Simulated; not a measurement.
# SrMg2Sb2: what the fields show

```cif
data_structure
_symmetry_space_group_name_H-M 'P 1'
_symmetry_Int_Tables_number 1
_cell_length_a 4.8900
_cell_length_b 4.8900
_cell_length_c 8.1164
_cell_angle_alpha 90.000
_cell_angle_beta 90.000
_cell_angle_gamma 120.000
_cell_volume 168.08
loop_
_atom_site_label
_atom_site_type_symbol
_atom_site_fract_x
_atom_site_fract_y
_atom_site_fract_z
_atom_site_occupancy
Sr1 Sr 0.00000 0.00000 0.00000 1
Mg1 Mg 0.33333 0.66667 0.62752 1
Mg2 Mg 0.66667 0.33333 0.37248 1
Sb1 Sb 0.33333 0.66667 0.28800 1
Sb2 Sb 0.66667 0.33333 0.71200 1
```

Space group P-3m1; changed on purpose from its base cell (shift of Sb4 along [0 0 1], its symmetry partners moved alike: +0.250 A in the relaxed cell; volume per atom at fixed shape 33.6160); not relaxed (largest force 1.4 eV/Å).

Theory: DFT PBE, scalar-relativistic, plane waves, PAW.

Core electrons are frozen (PAW), and the valence fields are smoothed inside the atomic spheres.

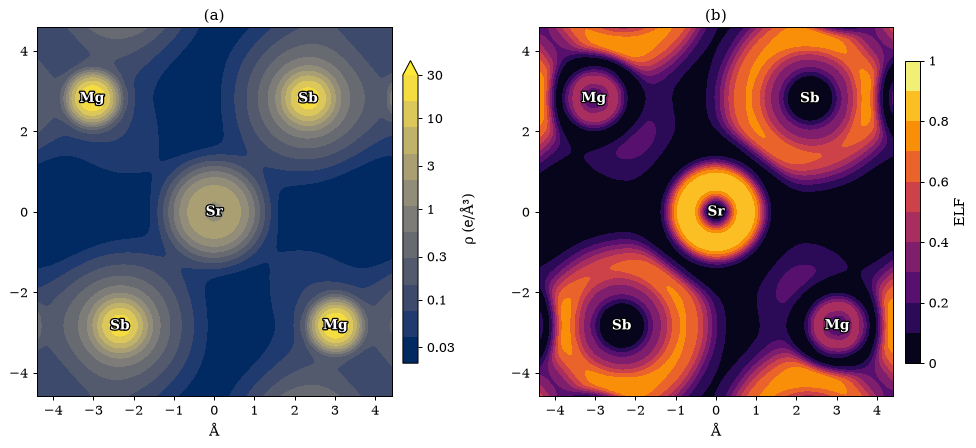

Figure 1. (a) valence charge density (pseudo); (b) electron localisation function on the (110) plane of the conventional cell.

What does the map show?

Answer.
- The section cuts through Sr, Mg and Sb sites.
- Sr–Sb (3.67 Å): ρ at the midpoint is about 0.09 e/Å³, with its minimum of 0.08 e/Å³ about 1.6 Å from Sr; the ELF peaks at about 0.70 in the valence shell of Sb, 1.5 Å from its nucleus, and drops to about 0.05 between the two atoms.
- Between the atoms the lowest density in this plane is 0.007 e/Å³.
- The features right at Sr lie inside the PAW spheres, where the map follows smoothed inner orbitals and isn't to be read closely.

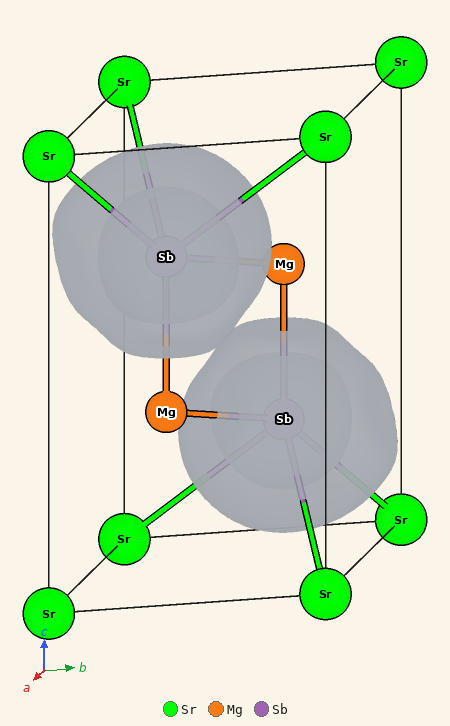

Figure 2. Isosurface of the electron localisation function at 0.55 (grey), seen slightly off an axis. Core shells and regions of very low density are left out. Sticks mark near contacts.

What do the ELF domains correspond to?

Answer. At this value the surface marks out two regions wrapped around Sb (the valence shell of each), counted in one cell of 5 atoms. Any copies at cell faces, edges or corners count once. Profiles from the grid: Mg–Sb (2.76 Å): the ELF peaks at about 0.75 in the valence shell of Sb, 1.4 Å from its nucleus, and is about 0.75 at the midpoint.

Does the calculation make it a metal, or give it a gap?

Answer. It is gapped, with a Kohn–Sham gap of 0.96 eV on the k-point mesh (the band edges may lie off the mesh, which would make the gap smaller).

Run time: the PBE single point behind this (5 atoms in its input) took 11 s on one thread of Intel Xeon 6975P-C (Granite Rapids), with a peak memory of 0.64 GiB. Command: `dft run input.yaml --threads 1 --pin off --max-ram 2048MiB --backend cpu --events-out ev --progress --plain --runs-dir out`. The host was shared, and the program was a development build.
